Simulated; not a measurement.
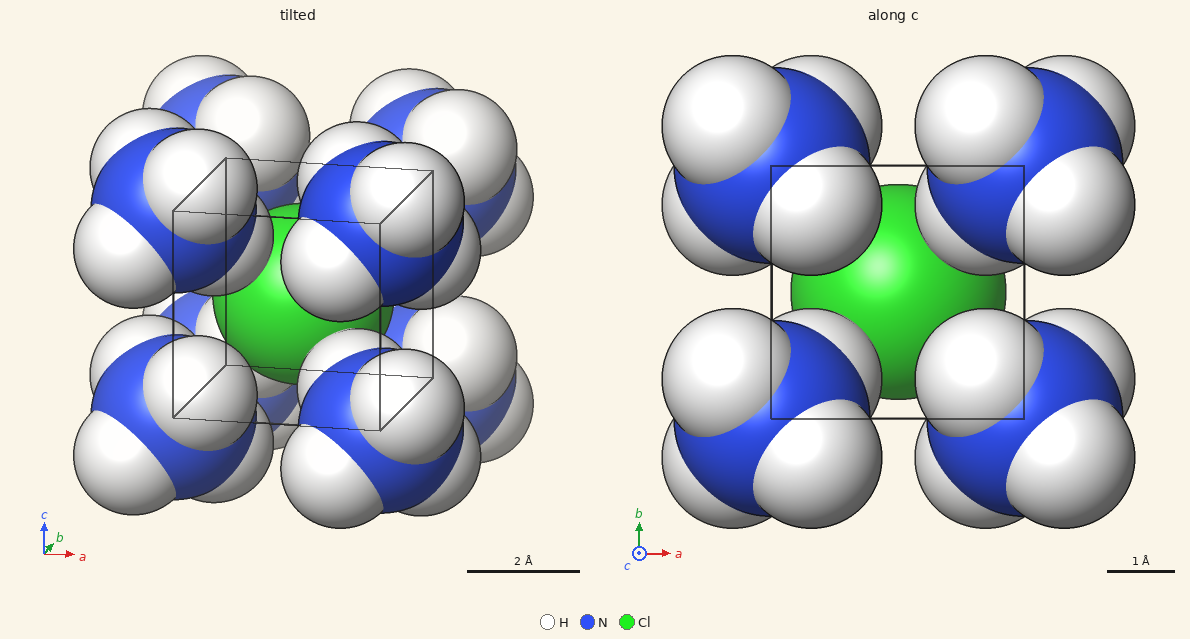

Space-filling drawing of the structure, looking slightly off an axis and along the c axis. The parallelepiped is the conventional unit cell. Finite groups of bonded atoms are drawn whole. Cell: a = 3.83 Å, b = 3.83 Å, c = 3.83 Å, α = 90.00°, β = 90.00°, γ = 90.00°.

The initial geometry was a structure listed in the Materials Project. Earlier steps of the study may have refined or changed the cell and positions. An electronic-structure calculation with the program was run on it.

Q: In words:

A: The stoichiometry is H4NCl. The symmetry is that of P-43m (No. 215), on a primitive cubic lattice. With Z = 1, the cell contains 4 H, 1 N, 1 Cl. The neighbours of H is one N at about 1.0 Å. The neighbours of N are four H in a tetrahedral arrangement at about 1.0 Å.

Theory: DFT r2SCAN, scalar-relativistic, plane waves, PAW. Numerical settings: an energy cutoff of 500 eV, 6×6×6 k-mesh, Gaussian smearing of 0.02 eV, no spin polarisation.

Q: Does it come out as a metal, or with a gap?

A: An insulator at this level, with a gap of 5.72 eV, direct.

Q: What charge does Bader's analysis assign to each element?

A: H +0.49 e; N -1.16 e; Cl -0.78 e.

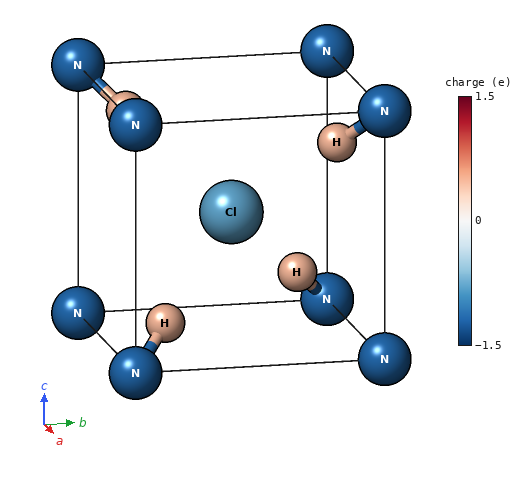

The atoms coloured by those charges. The run's cell of 6 atoms is drawn.

Q: Does this geometry sit at a stationary point of the energy?

A: Yes. The largest force is 0.01 eV/Å. The pressure is 0.0 GPa, close to zero.

The r2SCAN single point behind this (6 atoms in its input) needed 41 s on 2 threads of Arm Neoverse V1, with a peak memory of 0.42 GiB. Launch command: `dft run input.yaml --threads 2 --pin off --max-ram 5120MiB --backend cpu --events-out ev --progress --plain --runs-dir out`. The host was shared with other jobs. The program was a development build.
